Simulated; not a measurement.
SnClF. A set of calculations on one system.

Space group P4/nmm; not relaxed (largest force 0.4 eV/Å); the calculation finds a residual pressure of about −6 GPa at this fixed cell. The cell comes from a database of computed structures, not from a measurement.

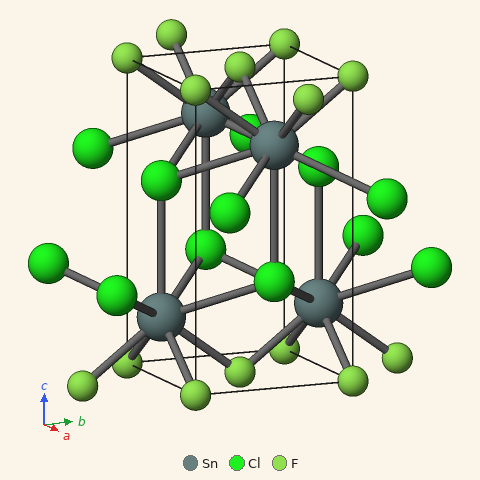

The conventional cell.

Input

```
crystal:
  lattice:
    - [4.054978, 0.0, 0.0]
    - [0.0, 4.054978, 0.0]
    - [0.0, 0.0, 7.36387]
  atoms:
    - { symbol: Sn, position: [0.0, 0.5, 0.79639] }
    - { symbol: Sn, position: [0.5, 0.0, 0.20361] }
    - { symbol: Cl, position: [0.5, 0.0, 0.650633] }
    - { symbol: Cl, position: [0.0, 0.5, 0.349367] }
    - { symbol: F, position: [0.5, 0.5, 0.0] }
    - { symbol: F, position: [0.0, 0.0, 0.0] }
basis:
  ecutwfc: 420
  fft_grid_basis: typed
kpoints:
  mp_grid: { grid: [6, 6, 4] }
hamiltonian:
  xc: lda
  pseudopotentials: { kind: paw }
scf:
  occupations: { method: gaussian, width: 0.05 }
output:
  forces: true
  stress: true
  eigenvalues: true
  bader: true
  write_density: true
  volumetric_format: npy
  elf: true
```

Run with:

```sh
dft run input.yaml --threads 2 --pin off --max-ram 4096MiB --backend cpu --events-out ev --progress --plain --runs-dir out
```

The picture shows the conventional cell (a = 4.05 Å, b = 4.05 Å, c = 7.36 Å, α = 90.00°, β = 90.00°, γ = 90.00°).

All numbers below come from DFT LDA, scalar-relativistic, plane waves, PAW.

Core electrons are frozen (PAW), so the maps are meaningful between the atoms, not at the nuclei.

Part 1: Bonding charge

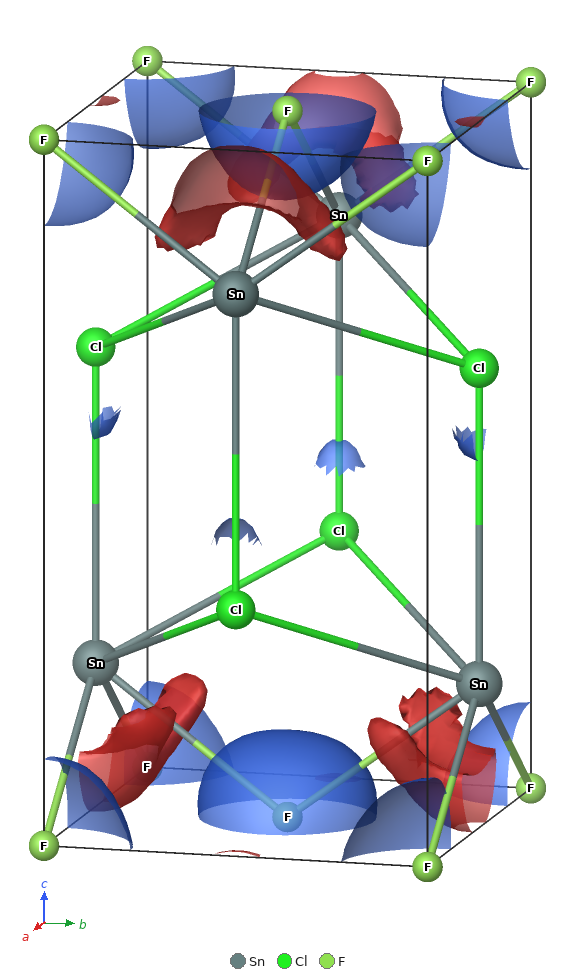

Deformation density (self-consistent density less superposed neutral spherical atoms): blue surfaces at +0.04 and red ones at −0.04 e/Å³, in the conventional cell seen slightly off an axis (the regions close to the nuclei are left out). Cores are masked to 0.9 Å (Sn), 0.7 Å (Cl) and 0.6 Å (F).

Where does charge go when the atoms form this crystal?

Over the whole cell, outside the masked cores, the largest gain lies at the edge of the masked core of F, and the largest loss, 0.06 e/Å³, lies 1.1 Å from a tin nucleus.
In all about 0.18 e an atom is rearranged against the free atoms.
Bader charges: Sn +1.45, Cl −0.66 and F −0.79 e.

Part 2: Moving an atom

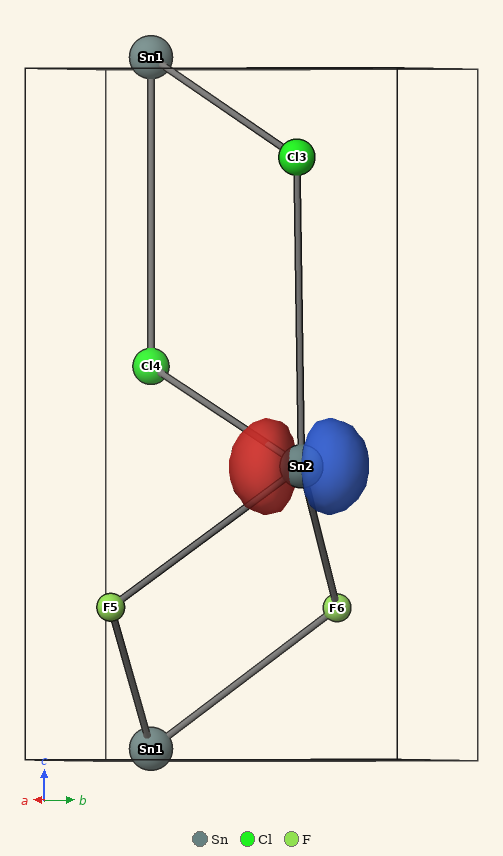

SnClF: one atom of the 6-atom cell (and its periodic copies) was moved a little. Density after less density before, blue at +0.4 and red at −0.4 e/Å³, seen at an oblique angle; cell a = 4.05 Å, b = 4.05 Å, c = 7.36 Å, α = 90.00°, β = 90.00°, γ = 90.00°. The lobes lie largely inside the PAW sphere, where the density is a smoothed one.

Not relaxed before the move (largest force component 0.4 eV/Å).

Find the displaced atom and its direction.

Sn2 moved towards the blue lobe, to the right in the picture. In the run the shift was 0.05 Å along [0 1 0] in the axes of the cell drawn.

What restoring force does the calculation give for this move?

The force on it changes by 0.05 eV/Å along the move, in its direction: the position is unstable to this sublattice shift.

Part 3: Taking out a sublattice

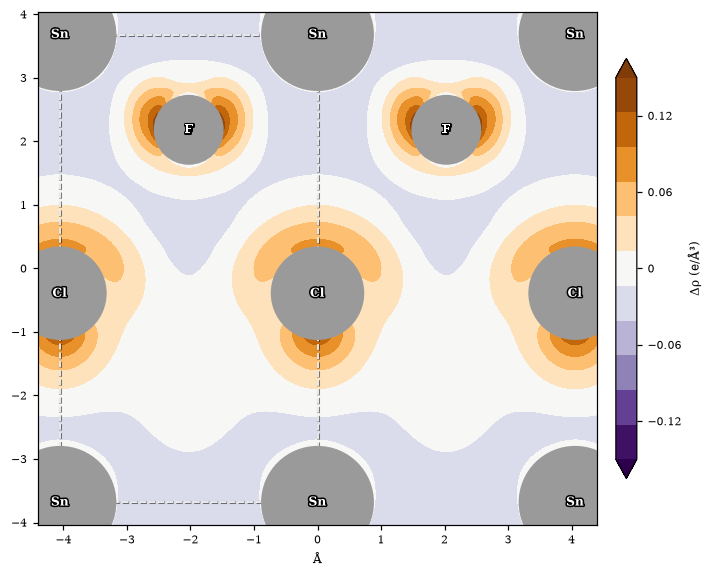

Density of the crystal less the densities of its Sn sublattice and of the rest (Cl and F), each computed alone with the atoms in place (the rest with spin, the Sn sublattice without): a map on the (010) plane of the conventional cell, with grey discs over the atomic cores. Cores are masked to 0.9 Å (Sn), 0.7 Å (Cl) and 0.6 Å (F).

Which way does charge flow, and where does it go?

Over the whole cell, outside the masked cores, the largest gain lies at the edge of the masked core of F, and the largest loss, 0.04 e/Å³, lies 1.3 Å from a tin nucleus and 1.9 Å from a fluorine one.
About 0.6 e is rearranged for each Sn atom.
By Bader's partition Sn carries +1.45 e, so it gives electrons to the rest.

What is E(crystal) − E(Sn sublattice) − E(rest) for each Sn atom?

E(crystal) − E(Sn sublattice) − E(rest) is −8.9 eV for each Sn atom (negative: bound). The references are the frozen sublattices, not the elements, so this isn't a formation energy. A moment in a sublattice run without spin would make it less negative.

Part 4: Putting it together

Charge passes from Sn (Pauling electronegativity 1.96, the largest loss an atom) to F (3.98, the largest gain), the direction that the scale predicts; the Bader charges fall short of whole formal charges, as they usually do.

Run times: 29 s (base cell), 39 s (moved atom), 22 s (the rest) and 8.5 s (sublattice Sn), on 2 threads of Arm Neoverse N1, on a shared host.
